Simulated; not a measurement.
System: TiSi₂, space group Immm (No. 71).

Structure:
```
CELL_PARAMETERS angstrom
-2.97137 3.40982 0.00000
-1.48569 1.70491 -4.20475
-5.94275 -3.40982 0.00000
ATOMIC_POSITIONS crystal
Ti 0.66667 0.00000 0.66667
Ti 0.33333 0.00000 0.33333
Ti 0.00000 0.00000 0.00000
Si 0.66297 0.34072 0.33333
Si 0.32964 0.34072 0.00000
Si 0.99631 0.34072 0.66667
Si 0.00369 0.65928 0.33333
Si 0.67036 0.65928 0.00000
Si 0.33703 0.65928 0.66667
```

Method: one atom of a crystal moved along a line, all else fixed, by plane-wave density functional theory with PAW datasets, free energies less that of the undisturbed cell; scalar-relativistic. Level: PBE, no spin polarisation.

wave cutoff 420 eV; k mesh 12×12×8; occupations Gaussian; smearing width 0.15 eV; k shift (0, 0, 0) (mesh steps); start relaxed; moved atom 1; direction (0, 1, 0) (Cartesian unit vector).

Describe the result: the energy change against displacement. The displacement takes the values −0.100, −0.050, 0.000, 0.025, 0.075 Å.

The energy rises on both sides of the starting structure, which is therefore the lowest of these points. The energy change is 0.0518 eV/cell at displacement −0.100 Å and 0.0292 eV/cell at 0.075 Å; the lowest computed point is at displacement 0.000 Å (0.0000 eV/cell).

| displacement (Å) | energy change (eV/cell) |
| --- | --- |
| −0.100 | 0.0518 |
| −0.050 | 0.0130 |
| 0.000 | 0.0000 |
| 0.025 | 0.0032 |
| 0.075 | 0.0292 |

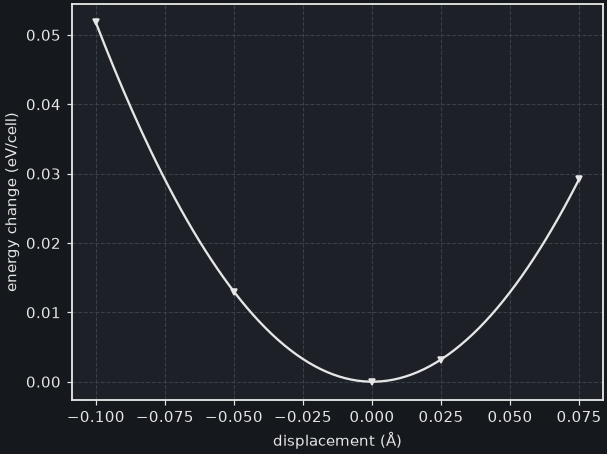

Time and hardware: 5 of the runs behind this (PBE single point; inputs of 9 atoms) took 37 to 52 s of wall time each (median 39 s), on one thread of AMD EPYC 9R45 (Zen 5). Launch command: `dft run input.yaml --threads 1 --pin off --max-ram 2560MiB --backend cpu --events-out ev --progress --plain --runs-dir out`. The hosts were shared, so the times are rough. The program was a development build.
